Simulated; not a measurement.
Run report: LuTiGe, geometry relaxation (part 2 of 2)

Continued. System: LuTiGe (P4/nmm, 6 atoms in the cell). Method: DFT, PBEsol, plane waves, PAW, no spin polarisation; cutoff 420 eV, 8×8×4 k-mesh, Fermi–Dirac smearing of 1 eV. The structure derives from a Materials Project entry. Some settings of this run were made unusual or wrong on purpose.

Geometry of the input (Å; fractional positions):
```
3.9982  0.0000  0.0000
0.0000  3.9982  0.0000
0.0000  0.0000  7.5432
Ge 0.5000  0.0000  0.2518
Ge 0.0000  0.5000  0.7482
Lu 0.0000  0.5000  0.3469
Lu 0.5000  0.0000  0.6531
Ti 0.5000  0.5000  0.0000
Ti 0.0000  0.0000  0.0000
```

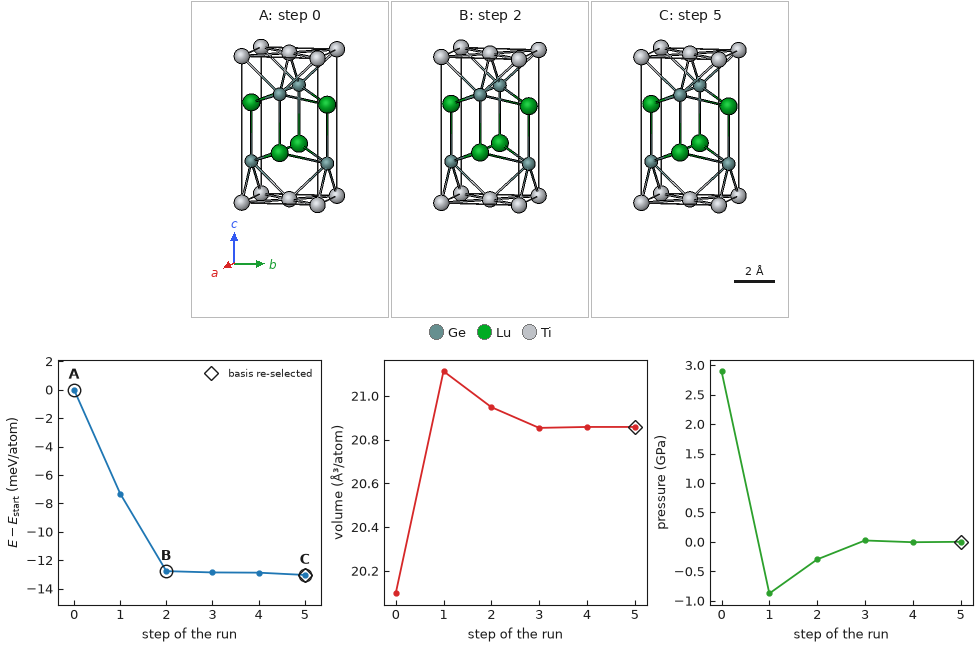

*Frames of the relaxation (ball-and-stick view of the cell of the calculation, seen slightly off an axis) above the curves, on which the letters mark them (the first geometry is step 0 here and step 1 in the log).*

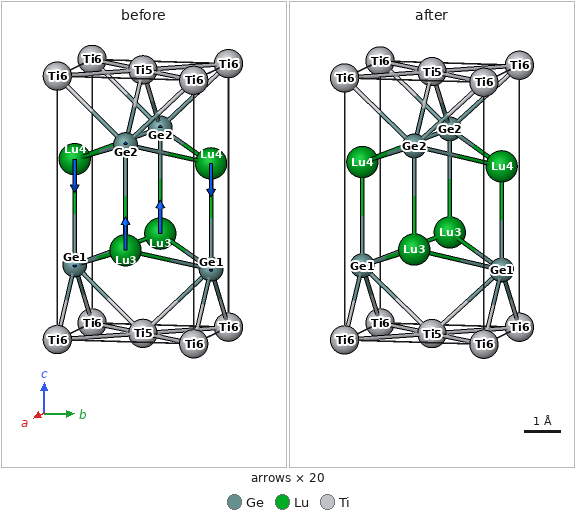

*Before (left) and after (right) the relaxation, at one scale (ball-and-stick view of the cell of the calculation, seen slightly off an axis). The blue arrows give the displacements (without the part carried along by the change of the cell), magnified 20 times.*

The largest moves relative to the cell, 0.049 Å, are those of Lu3 and Lu4. Largest moves by element: Lu 0.049 Å, Ge 0.004 Å. Ti stays in place. Cell: a = b 3.998 → 4.085 Å (+2.2 %), c 7.543 → 7.500 Å (−0.6 %). Volume +3.8 %. Among the contacts that change: Ge1–Lu3 2.917 → 2.989 Å, Ge1–Lu4 3.027 → 2.965 Å, Ti5–Ti6 2.827 → 2.888 Å, Ge1–Ti5 2.757 → 2.779 Å. The space group stays P4/nmm (No. 129). Over 4 geometry steps the energy falls by 12.9 meV per atom. Largest force component: 0.43 eV/Å at the start, 0.0014 eV/Å at the end. Pressure: 2.90 GPa at the start and 0.00 GPa at the end. A last SCF at the same geometry on a re-selected plane-wave basis shifts the energy by −0.2 meV per atom. (Atoms are counted from 1 in the order of the input.)

```
basis re-selected at this cell: Δ(F+E_penalty+E_count) = -9.648e-4 eV, ΔP = +0.007 GPa vs the last step (what re-selecting the basis moved, of the pressure what is left beyond the Pulay correction that the steps carried, after the strain that the cell walked since its last selection, with what the two solves' SCF thresholds leave and, on support functions, any second-order correction that the steps lacked; it is no measure of the basis error at this ecutwfc). The dense FFT grid was sized anew with the basis: this SCF ran on 30×30×54 points, the steps before it on 27×27×54, so part of this shift can come from that change (see relax.cell in the input reference). This SCF's stress stands 6.31e-3 GPa from its target on what of the cell is left free (relax.cell.stress_tol is 5.00e-2 GPa) and its largest allowed force component is 1.42e-3 eV/Å (relax.f_tol is 5.00e-3 eV/Å): within both
SCF converged after 7 iterations
Free energy (F): -42690.588228 eV
Harris-Foulkes:  -42690.588228 eV  (|F-HF|=2.91e-11)
Internal energy: -42673.594517 eV  (E = F + TS)
E sigma→0 (E₀):  -42682.091372 eV
Entropy (-TS):   -16.993712 eV (-2832.285 meV/atom)
Fermi energy:    13.275447 eV
--- Per-component energies (eV) ---
  E_band       = -490.505405
  E_kinetic    = 1619.103957
  E_local      = -19395.333373  (includes V_loc(G=0)·N_el)
  E_nonlocal   = 2012.477331
  E_hartree    = 8211.390182
  E_xc         = -778.686926
  E_vxc        = -890.594845  (∫ρ·V_xc dr)
  E_paw        = -20507.988195  (= ΣΔE_a)
  E_vpaw       = -258.939977  (= ΣTr[D̂ρ^β])
  E_aug_tail   = 0.000946  (compensation charges beyond the density's cutoff)
  E_ewald      = -13839.057414
  E_core_change = 4.498976  (= ΣΔE_core)
  E_smearing   = -16.993712  (= −TS)
  E_closure    = -0.000000  (closes the sum)
  Σ components = -42690.588228   (vs F -42690.588228, Δ=0.00e0)
--- Forces (eV/Å), atoms counted from 1 ---
  atom   1  Ge     0.00000000     0.00000000     0.00141862
  atom   2  Ge    -0.00000000    -0.00000000    -0.00141862
  atom   3  Lu     0.00000000    -0.00000000     0.00047387
  atom   4  Lu    -0.00000000     0.00000000    -0.00047387
  atom   5  Ti    -0.00000000    -0.00000000     0.00000000
  atom   6  Ti     0.00000000     0.00000000    -0.00000000
  max |Σ_I F_I| component: 3.47e-18 eV/Å
--- Stress (GPa, compression-positive) ---
        0.000473       0.000000      -0.000000
        0.000000       0.000473      -0.000000
       -0.000000      -0.000000       0.006312
  P = ⅓ Tr σ = 0.0024 GPa (0.024 kbar)
--- Band table (eV; the first three rows and the last of 45) ---
  k-point 0: bands = ["-42.8699", "-42.8585", "-42.7937", "-42.7028", "-19.3383", "-19.3383", "-19.2269", "-19.1291", "-18.9897", "-18.9897", "-13.5374", "-13.5363", "-13.5363", "-13.4548", "-13.4548", "-13.4356", "-10.7387", "-10.7383", "-10.7338", "-10.7315", "-10.7311", "-10.7311", "-10.7309", "-10.7285", "-10.7285", "-10.7247", "3.4007", "4.4962", "8.0926", "8.0926", "8.1032", "8.1032", "8.1051", "8.1108", "8.1177", "8.1203", "8.1336", "8.1374", "8.1374", "8.1403", "8.1403", "8.1461", "8.7238", "10.7735", "11.5415", "11.5415", "12.1244", "12.3637", "12.6668", "12.9592", "12.9592", "12.9683", "14.4753", "14.8696", "14.8696", "14.9473", "15.7281", "15.9377", "15.9865", "15.9865", "16.5220", "16.5438", "16.5438", "17.0760", "17.1397", "17.4220", "17.8939", "19.0654", "19.0654", "20.3666", "20.5864", "20.9405", "20.9405", "21.9616", "22.9389", "23.1473", "23.9169", "25.3481", "25.3481", "25.6392", "25.6392", "26.3052", "26.3052", "26.6971", "27.2777", "27.6875"]
  k-point 1: bands = ["-42.8692", "-42.8593", "-42.7936", "-42.7028", "-19.3383", "-19.3383", "-19.2269", "-19.1291", "-18.9897", "-18.9897", "-13.5365", "-13.5365", "-13.5358", "-13.4546", "-13.4546", "-13.4375", "-10.7386", "-10.7383", "-10.7337", "-10.7314", "-10.7310", "-10.7308", "-10.7308", "-10.7288", "-10.7288", "-10.7245", "3.5403", "4.3106", "8.0924", "8.0924", "8.1026", "8.1026", "8.1062", "8.1112", "8.1200", "8.1231", "8.1319", "8.1381", "8.1381", "8.1401", "8.1401", "8.1456", "8.8711", "10.3007", "11.6066", "11.6066", "12.2140", "12.5232", "12.6718", "12.8469", "12.8469", "13.3959", "13.8949", "14.8888", "14.8888", "15.3844", "15.7180", "15.7180", "15.8758", "16.3349", "16.5222", "16.9114", "16.9114", "17.0213", "17.2181", "17.4220", "17.6810", "19.4066", "19.4066", "19.9139", "20.4900", "20.4900", "20.9666", "21.0497", "21.5955", "22.9804", "24.1227", "24.1227", "26.0682", "26.4165", "26.4165", "26.7121", "26.7557", "27.7125", "27.7125", "28.2573"]
  k-point 2: bands = ["-42.8683", "-42.8603", "-42.7935", "-42.7028", "-19.3383", "-19.3383", "-19.2269", "-19.1291", "-18.9897", "-18.9897", "-13.5366", "-13.5366", "-13.5341", "-13.4545", "-13.4545", "-13.4395", "-10.7385", "-10.7384", "-10.7336", "-10.7313", "-10.7311", "-10.7301", "-10.7301", "-10.7295", "-10.7295", "-10.7244", "3.8947", "3.9109", "8.0922", "8.0922", "8.1020", "8.1020", "8.1075", "8.1116", "8.1223", "8.1225", "8.1302", "8.1391", "8.1391", "8.1397", "8.1397", "8.1451", "9.1961", "9.7003", "11.6844", "11.6844", "12.4922", "12.6768", "12.7204", "12.7204", "12.8265", "13.3349", "13.4856", "14.9943", "14.9943", "15.4239", "15.4239", "15.8199", "16.4284", "16.5219", "16.8083", "16.8740", "17.0949", "17.2906", "17.2931", "17.2931", "17.4220", "19.6116", "19.7575", "19.7575", "20.0498", "20.0498", "20.0687", "21.0612", "21.2239", "23.0051", "23.3954", "23.3954", "26.4199", "26.8100", "27.3169", "27.5084", "27.5084", "27.7655", "28.6344", "28.8887"]
  k-point 44: bands = ["-42.8617", "-42.8617", "-42.7482", "-42.7482", "-19.3951", "-19.3951", "-19.1757", "-19.1757", "-18.9537", "-18.9537", "-13.5970", "-13.5970", "-13.4847", "-13.4847", "-13.4781", "-13.4781", "-10.7381", "-10.7381", "-10.7322", "-10.7322", "-10.7280", "-10.7280", "-10.7252", "-10.7252", "-10.7252", "-10.7252", "5.0251", "5.0251", "8.1110", "8.1110", "8.1134", "8.1134", "8.1243", "8.1243", "8.1259", "8.1259", "8.1362", "8.1362", "8.1378", "8.1378", "8.1380", "8.1380", "9.7135", "9.7135", "10.9555", "10.9555", "10.9659", "10.9659", "12.3013", "12.3013", "13.1906", "13.1906", "13.3400", "13.3400", "15.0836", "15.0836", "15.7899", "15.7899", "16.6918", "16.6918", "16.8803", "16.8803", "18.1660", "18.1660", "18.5546", "18.5546", "18.7198", "18.7198", "19.4074", "19.4074", "20.2706", "20.2706", "20.4523", "20.4523", "22.8818", "22.8818", "25.3783", "25.3783", "26.0247", "26.0247", "26.2603", "26.2603", "27.8046", "27.8046", "28.1244", "28.1244"]
--- Relaxed structure (5 steps of the walk, 5 accepted, 1 SCFs on fresh bases) ---
  F+E_penalty+E_count = -42690.58822820 eV   max|allowed force component| = 1.419e-3 eV/Å   (the final SCF, on the basis selected at the relaxed cell)
  cell:  # Å, volume = 125.1498 Å³
    - [4.08494860779388, 1.831395955902636e-33, -1.2469114891723865e-33]
    - [-1.9093276987070035e-33, 4.08494860779388, 1.2079420134676961e-33]
    - [-3.5286979994462206e-33, 2.2789478697764175e-33, 7.499925669482429]
  atoms:
    - { symbol: Ge, position: [0.5, 6.924421793798311e-35, 0.2511781774305026] }
    - { symbol: Ge, position: [-6.864217887389712e-34, 0.5, 0.7488218225694974] }
    - { symbol: Lu, position: [2.047229391720022e-34, 0.5, 0.3534837169131372] }
    - { symbol: Lu, position: [0.5, 2.1074327198516683e-35, 0.6465162830868627] }
    - { symbol: Ti, position: [0.5, 0.5, -1.3936297572853359e-34] }
    - { symbol: Ti, position: [-9.031857348164316e-35, -1.595627630744828e-34, 2.1170406236624575e-34] }
```

Trajectory as extended XYZ (Å, eV, eV/Å), 6 frames, from step=1 to step=6
```
6
Lattice="3.9982 0.0000 0.0000 0.0000 3.9982 0.0000 0.0000 0.0000 7.5432" Properties=species:S:1:pos:R:3:forces:R:3 step=1 energy=-42690.51001 pressure_GPa=2.90
Ge    1.9991    0.0000    1.8991    0.0000   0.0000   0.0767
Ge    0.0000    1.9991    5.6441    0.0000   0.0000  -0.0767
Lu    0.0000    1.9991    2.6170    0.0000   0.0000   0.4332
Lu    1.9991    0.0000    4.9262    0.0000   0.0000  -0.4332
Ti    1.9991    1.9991    0.0000    0.0000   0.0000   0.0000
Ti    0.0000    0.0000    0.0000    0.0000   0.0000   0.0000
6
Lattice="4.1010 0.0000 0.0000 0.0000 4.1010 0.0000 0.0000 0.0000 7.5321" Properties=species:S:1:pos:R:3:forces:R:3 step=2 energy=-42690.55388 pressure_GPa=-0.87
Ge    2.0505    0.0000    1.8961    0.0000   0.0000  -0.1339
Ge    0.0000    2.0505    5.6360    0.0000   0.0000   0.1339
Lu    0.0000    2.0505    2.7276    0.0000   0.0000  -0.4349
Lu    2.0505    0.0000    4.8045    0.0000   0.0000   0.4349
Ti    2.0505    2.0505    0.0000    0.0000   0.0000   0.0000
Ti    0.0000    0.0000    0.0000    0.0000   0.0000   0.0000
6
Lattice="4.0908 0.0000 0.0000 0.0000 4.0908 0.0000 0.0000 0.0000 7.5110" Properties=species:S:1:pos:R:3:forces:R:3 step=3 energy=-42690.58662 pressure_GPa=-0.30
Ge    2.0454    0.0000    1.8864    0.0000   0.0000  -0.0014
Ge    0.0000    2.0454    5.6246    0.0000   0.0000   0.0014
Lu    0.0000    2.0454    2.6526    0.0000   0.0000   0.0125
Lu    2.0454    0.0000    4.8584    0.0000   0.0000  -0.0125
Ti    2.0454    2.0454    0.0000    0.0000   0.0000   0.0000
Ti    0.0000    0.0000    0.0000    0.0000   0.0000   0.0000
6
Lattice="4.0870 0.0000 0.0000 0.0000 4.0870 0.0000 0.0000 0.0000 7.4908" Properties=species:S:1:pos:R:3:forces:R:3 step=4 energy=-42690.58717 pressure_GPa=0.03
Ge    2.0435    0.0000    1.8804    0.0000   0.0000   0.0078
Ge    0.0000    2.0435    5.6104    0.0000   0.0000  -0.0078
Lu    0.0000    2.0435    2.6484    0.0000   0.0000  -0.0055
Lu    2.0435    0.0000    4.8424    0.0000   0.0000   0.0055
Ti    2.0435    2.0435    0.0000    0.0000   0.0000   0.0000
Ti    0.0000    0.0000    0.0000    0.0000   0.0000   0.0000
6
Lattice="4.0849 0.0000 0.0000 0.0000 4.0849 0.0000 0.0000 0.0000 7.4999" Properties=species:S:1:pos:R:3:forces:R:3 step=5 energy=-42690.58726 pressure_GPa=-0.00
Ge    2.0425    0.0000    1.8838    0.0000   0.0000   0.0015
Ge    0.0000    2.0425    5.6161    0.0000   0.0000  -0.0015
Lu    0.0000    2.0425    2.6511    0.0000   0.0000   0.0005
Lu    2.0425    0.0000    4.8488    0.0000   0.0000  -0.0005
Ti    2.0425    2.0425    0.0000    0.0000   0.0000   0.0000
Ti    0.0000    0.0000    0.0000    0.0000   0.0000   0.0000
6
Lattice="4.0849 0.0000 0.0000 0.0000 4.0849 0.0000 0.0000 0.0000 7.4999" Properties=species:S:1:pos:R:3:forces:R:3 step=6 energy=-42690.58823 pressure_GPa=0.00
Ge    2.0425    0.0000    1.8838    0.0000   0.0000   0.0014
Ge    0.0000    2.0425    5.6161    0.0000   0.0000  -0.0014
Lu    0.0000    2.0425    2.6511    0.0000   0.0000   0.0005
Lu    2.0425    0.0000    4.8488    0.0000   0.0000  -0.0005
Ti    2.0425    2.0425    0.0000    0.0000   0.0000   0.0000
Ti    0.0000    0.0000    0.0000    0.0000   0.0000   0.0000
```

Outcome

| quantity | value |
| --- | --- |
| outcome | converged |
| space group (tolerance 0.01 Å) | P4/nmm (129) |
| electrons treated | 102 |
| free energy | −42690.5882 eV |
| Fermi energy | 13.275 eV |
| gap on the k-point mesh | none (metallic) |
| pressure | 0.00 GPa |
| final volume | 125.15 Å³ |
| largest force (length of the vector) at the end | 0.001 eV/Å |
| final cell | a = 4.085 Å, b = 4.085 Å, c = 7.500 Å, α = 90.00°, β = 90.00°, γ = 90.00° |
| wall time | 38 s (CPU time 4.8 min) |
| peak memory | 0.99 GiB |

This input holds a deliberate fault: a smearing of electronvolts (`scf.occupations`). So wide a smearing fills empty bands and washes out gaps and moments. The program still converged, but the numbers can't be taken as results for the intended system.

Hardware used: 8 threads of Arm Neoverse V2. The host was shared with other jobs. The program was a development build.
